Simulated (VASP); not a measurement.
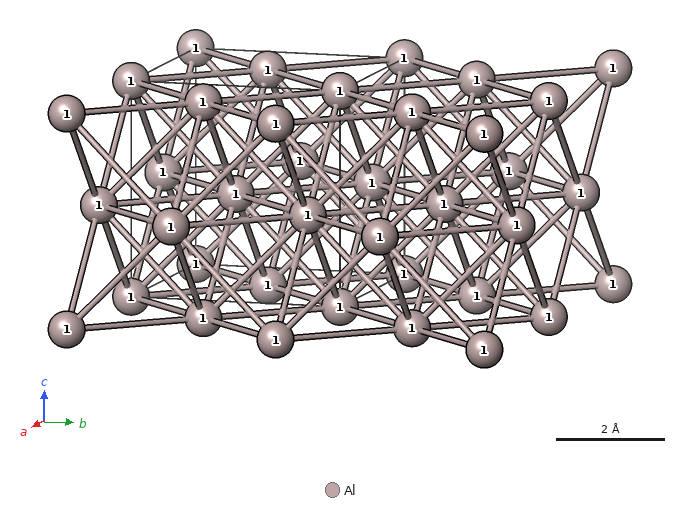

Fig. 1: The structure as given in the input (ball-and-stick view of the cell 4 times as large as that of the calculation, set on its symmetry axes, repeated 2 × 2 × 1, seen slightly off an axis; atoms are numbered from 1 in the order of the input). Near neighbours in the crystal (not all of them lie inside the picture): Al has 12 Al at 2.86 Å.

# Geometry relaxation of Al (part 1 of 2)

Al (Fm-3m, 1 atom in the cell), computed with Kohn-Sham DFT of a periodic cell, SCAN, VASP PAW PBE potentials, recommended, no spin polarisation (VASP 6.6.1).

The structure derives from an entry of the Crystallography Open Database. Some settings of this run were made unusual or wrong on purpose.

## OSZICAR
```
N       E                     dE             d eps       ncg     rms          rms(c)
DAV:   1    -0.745786830752E+01   -0.74579E+01   -0.56409E+02   710   0.151E+02
DAV:   2    -0.798946398883E+01   -0.53160E+00   -0.47987E+00   810   0.171E+01
DAV:   3    -0.799138125298E+01   -0.19173E-02   -0.19172E-02   700   0.102E+00
DAV:   4    -0.799138339814E+01   -0.21452E-05   -0.21446E-05   790   0.335E-02
DAV:   5    -0.799138340123E+01   -0.30930E-08   -0.35847E-08   690   0.938E-04    0.397E+00
DAV:   6    -0.798945312202E+01    0.19303E-02   -0.13279E-01   705   0.228E+00    0.255E+00
DAV:   7    -0.804125438384E+01   -0.51801E-01   -0.10035E-01   680   0.202E+00    0.952E-01
DAV:   8    -0.786175928836E+01    0.17950E+00   -0.78642E-02   630   0.248E+00    0.117E-01
DAV:   9    -0.780660627473E+01    0.55153E-01   -0.44577E-02   650   0.121E+00    0.216E-01
DAV:  10    -0.776246846914E+01    0.44138E-01   -0.15609E-02   630   0.120E+00    0.512E-01
DAV:  11    -0.771638422026E+01    0.46084E-01   -0.32178E-01   570   0.456E+00    0.411E-01
DAV:  12    -0.770616255022E+01    0.10222E-01   -0.72241E-03   730   0.804E-01    0.343E-01
DAV:  13    -0.770021933108E+01    0.59432E-02   -0.85852E-04   590   0.334E-01    0.357E-01
DAV:  14    -0.771808002496E+01   -0.17861E-01   -0.23907E-02   590   0.152E+00    0.305E-01
DAV:  15    -0.773580733479E+01   -0.17727E-01   -0.56060E-02   605   0.172E+00    0.355E-01
DAV:  16    -0.773450617249E+01    0.13012E-02   -0.14835E-03   610   0.328E-01    0.328E-01
DAV:  17    -0.773471954993E+01   -0.21338E-03   -0.50303E-05   660   0.758E-02    0.342E-01
DAV:  18    -0.773610595222E+01   -0.13864E-02   -0.29651E-04   620   0.129E-01    0.451E-01
DAV:  19    -0.773540206390E+01    0.70389E-03   -0.59806E-04   560   0.201E-01    0.526E-01
DAV:  20    -0.773520125386E+01    0.20081E-03   -0.12595E-05   765   0.289E-02    0.531E-01
DAV:  21    -0.773595372916E+01   -0.75248E-03   -0.18163E-04   580   0.947E-02    0.558E-01
DAV:  22    -0.773578461107E+01    0.16912E-03   -0.69794E-04   600   0.232E-01    0.494E-01
DAV:  23    -0.773637392441E+01   -0.58931E-03   -0.32994E-04   630   0.112E-01    0.450E-01
DAV:  24    -0.773648961051E+01   -0.11569E-03   -0.71294E-05   620   0.724E-02    0.416E-01
DAV:  25    -0.773694644449E+01   -0.45683E-03   -0.33301E-03   580   0.411E-01    0.361E-01
DAV:  26    -0.773613167531E+01    0.81477E-03   -0.16463E-03   635   0.409E-01    0.252E-01
DAV:  27    -0.773603136136E+01    0.10031E-03   -0.88115E-05   720   0.835E-02    0.184E-01
DAV:  28    -0.773585330048E+01    0.17806E-03   -0.50765E-04   570   0.205E-01    0.192E-01
DAV:  29    -0.773588287925E+01   -0.29579E-04   -0.11035E-04   660   0.959E-02    0.175E-01
DAV:  30    -0.773582566915E+01    0.57210E-04   -0.16390E-04   590   0.861E-02    0.164E-01
DAV:  31    -0.773597145697E+01   -0.14579E-03   -0.20664E-04   585   0.143E-01    0.119E-01
DAV:  32    -0.773601587775E+01   -0.44421E-04   -0.17975E-04   610   0.129E-01    0.731E-02
DAV:  33    -0.773601935395E+01   -0.34762E-05   -0.30415E-05   690   0.590E-02    0.451E-02
DAV:  34    -0.773602728154E+01   -0.79276E-05   -0.12132E-05   590   0.370E-02    0.332E-02
DAV:  35    -0.773602676260E+01    0.51894E-06   -0.85953E-06   580   0.209E-02    0.136E-02
DAV:  36    -0.773603304607E+01   -0.62835E-05   -0.32391E-06   580   0.155E-02    0.634E-03
DAV:  37    -0.773603419154E+01   -0.11455E-05   -0.25232E-06   595   0.107E-02    0.261E-03
DAV:  38    -0.773603661247E+01   -0.24209E-05   -0.17993E-06   610   0.115E-02    0.191E-03
DAV:  39    -0.773603717432E+01   -0.56186E-06   -0.12837E-06   605   0.766E-03    0.166E-03
DAV:  40    -0.773603810452E+01   -0.93020E-06   -0.66268E-07   635   0.651E-03    0.139E-03
DAV:  41    -0.773603840659E+01   -0.30207E-06   -0.48983E-07   590   0.503E-03    0.123E-03
DAV:  42    -0.773603881284E+01   -0.40624E-06   -0.50549E-07   620   0.524E-03    0.103E-03
DAV:  43    -0.773603909347E+01   -0.28064E-06   -0.67911E-07   600   0.642E-03    0.788E-04
DAV:  44    -0.773603925371E+01   -0.16024E-06   -0.22900E-07   635   0.350E-03    0.285E-04
DAV:  45    -0.773603928819E+01   -0.34483E-07   -0.84979E-08   410   0.224E-03
   1 F= -.77360393E+01 E0= -.77342848E+01  d E =-.773604E+01
       N       E                     dE             d eps       ncg     rms          rms(c)
DAV:   1    -0.774111004114E+01   -0.50708E-02   -0.95638E-02   725   0.194E+00    0.351E-01
DAV:   2    -0.774329923056E+01   -0.21892E-02   -0.55811E-02   580   0.169E+00    0.120E-01
DAV:   3    -0.773965326847E+01    0.36460E-02   -0.15081E-02   570   0.942E-01    0.930E-02
DAV:   4    -0.774015439817E+01   -0.50113E-03   -0.29239E-03   580   0.423E-01    0.442E-02
DAV:   5    -0.774032811539E+01   -0.17372E-03   -0.69499E-03   570   0.594E-01    0.516E-02
DAV:   6    -0.773977565464E+01    0.55246E-03   -0.10931E-03   570   0.252E-01    0.227E-02
DAV:   7    -0.773972960586E+01    0.46049E-04   -0.15619E-04   600   0.126E-01    0.131E-02
DAV:   8    -0.773972308799E+01    0.65179E-05   -0.18492E-05   600   0.492E-02    0.150E-02
DAV:   9    -0.773972711976E+01   -0.40318E-05   -0.90026E-06   590   0.360E-02    0.710E-03
DAV:  10    -0.773972421975E+01    0.29000E-05   -0.31568E-06   580   0.216E-02    0.158E-03
DAV:  11    -0.773972266903E+01    0.15507E-05   -0.17276E-06   595   0.153E-02    0.160E-03
DAV:  12    -0.773972258484E+01    0.84193E-07   -0.40865E-08   560   0.208E-03
   2 F= -.77397226E+01 E0= -.77380438E+01  d E =-.368330E-02
       N       E                     dE             d eps       ncg     rms          rms(c)
DAV:   1    -0.773977739522E+01   -0.54726E-04   -0.62916E-04   715   0.159E-01    0.289E-02
DAV:   2    -0.773978100467E+01   -0.36094E-05   -0.45895E-04   590   0.152E-01    0.110E-02
DAV:   3    -0.773975274033E+01    0.28264E-04   -0.11350E-04   575   0.810E-02    0.760E-03
DAV:   4    -0.773975424692E+01   -0.15066E-05   -0.14557E-05   590   0.305E-02    0.403E-03
DAV:   5    -0.773975623725E+01   -0.19903E-05   -0.56218E-05   570   0.556E-02    0.400E-03
DAV:   6    -0.773975096621E+01    0.52710E-05   -0.16535E-05   560   0.332E-02    0.108E-03
DAV:   7    -0.773975059625E+01    0.36996E-06   -0.85148E-07   620   0.101E-02    0.151E-03
DAV:   8    -0.773975060810E+01   -0.11851E-07   -0.81985E-08   580   0.323E-03
   3 F= -.77397506E+01 E0= -.77380676E+01  d E =-.371132E-02
```

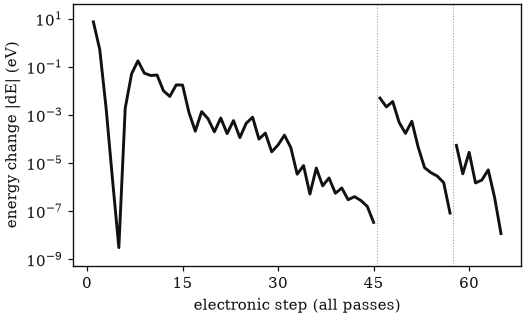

Fig. 2: Convergence of the self-consistent field: energy change |dE| against the electronic step. Each stretch between dotted lines is the SCF of one geometry step of a relaxation. The 3 ionic steps take 8 to 45 electronic steps each. The density is held fixed in the first few steps, and dE rises again when its update begins.

## Parts of OUTCAR
```
EDIFF = 1E-7
   EDIFFG = -0.01
   ENCUT = 220
   IBRION = 2
   ISIF = 3
   ISMEAR = -1
   LASPH = T
   LREAL = F
   METAGGA = SCAN
   NELM = 56
   NSW = 30
   PREC = Normal

 ion  position               nearest neighbor table
   1  0.000  0.000  0.000-

  LATTYP: Found a face centered cubic cell.
 ALAT       =     4.0496100000

  Lattice vectors:

 A1 = (   0.0000000000,   2.0248050000,   2.0248050000)
 A2 = (   2.0248050000,   0.0000000000,   2.0248050000)
 A3 = (   2.0248050000,   2.0248050000,   0.0000000000)

Analysis of symmetry for initial positions (statically):
=====================================================================
 Subroutine PRICEL returns:
 Original cell was already a primitive cell.

 Routine SETGRP: Setting up the symmetry group for a
 face centered cubic supercell.

 Subroutine GETGRP returns: Found 48 space group operations
 (whereof 48 operations were pure point group operations)
 out of a pool of 48 trial point group operations.

The static configuration has the point symmetry O_h .

Analysis of symmetry for dynamics (positions and initial velocities):
=====================================================================
 Subroutine PRICEL returns:
 Original cell was already a primitive cell.

 Routine SETGRP: Setting up the symmetry group for a
 face centered cubic supercell.

 Subroutine GETGRP returns: Found 48 space group operations
 (whereof 48 operations were pure point group operations)
 out of a pool of 48 trial point group operations.

The dynamic configuration has the point symmetry O_h .

 Subroutine INISYM returns: Found 48 space group operations
 (whereof 48 operations are pure point group operations),
 and found     1 'primitive' translations

----------------------------------------------------------------------------------------

                                     Primitive cell

  volume of cell :      16.6027

  direct lattice vectors                    reciprocal lattice vectors
     0.000000000  2.024805000  2.024805000    -0.246937359  0.246937359  0.246937359
     2.024805000  0.000000000  2.024805000     0.246937359 -0.246937359  0.246937359
     2.024805000  2.024805000  0.000000000     0.246937359  0.246937359 -0.246937359

  length of vectors
     2.863506692  2.863506692  2.863506692     0.427708053  0.427708053  0.427708053

  position of ions in fractional coordinates (direct lattice)
     0.000000000  0.000000000  0.000000000

  ion indices of the primitive-cell ions
   primitive index   ion index
                 1           1

----------------------------------------------------------------------------------------

 KPOINTS: k-points

Automatic generation of k-mesh.
 Grid dimensions read from file:
 generate k-points for:   11   11   11

 Generating k-lattice:

  Cartesian coordinates                     Fractional coordinates (reciprocal lattice)
    -0.022448851  0.022448851  0.022448851     0.090909091  0.000000000  0.000000000
     0.022448851 -0.022448851  0.022448851     0.000000000  0.090909091  0.000000000
     0.022448851  0.022448851 -0.022448851     0.000000000  0.000000000  0.090909091

  Length of vectors
     0.038882550  0.038882550  0.038882550

  Shift w.r.t. Gamma in fractional coordinates (k-lattice)
     0.000000000  0.000000000  0.000000000

 Subroutine IBZKPT returns following result:
 ===========================================

 Found     56 irreducible k-points:

 Following reciprocal coordinates:
            Coordinates               Weight
  0.000000  0.000000  0.000000      1.000000
  0.090909  0.000000  0.000000      8.000000
  0.181818  0.000000  0.000000      8.000000
  0.272727  0.000000  0.000000      8.000000
  0.363636  0.000000  0.000000      8.000000
  0.454545  0.000000  0.000000      8.000000
  0.090909  0.090909  0.000000      6.000000
  0.181818  0.090909  0.000000     24.000000
  0.272727  0.090909  0.000000     24.000000
  0.363636  0.090909  0.000000     24.000000
  0.454545  0.090909  0.000000     24.000000
 -0.454545  0.090909  0.000000     24.000000
 -0.363636  0.090909  0.000000     24.000000
 -0.272727  0.090909  0.000000     24.000000
 -0.181818  0.090909  0.000000     24.000000
 -0.090909  0.090909  0.000000     12.000000
  0.181818  0.181818  0.000000      6.000000
  0.272727  0.181818  0.000000     24.000000
  0.363636  0.181818  0.000000     24.000000
  0.454545  0.181818  0.000000     24.000000
 -0.454545  0.181818  0.000000     24.000000
 -0.363636  0.181818  0.000000     24.000000
 -0.272727  0.181818  0.000000     24.000000
 -0.181818  0.181818  0.000000     12.000000
 [... further k-points ...]
```

Launch command: `mpirun -np 1 vasp_std > vasp.out`.
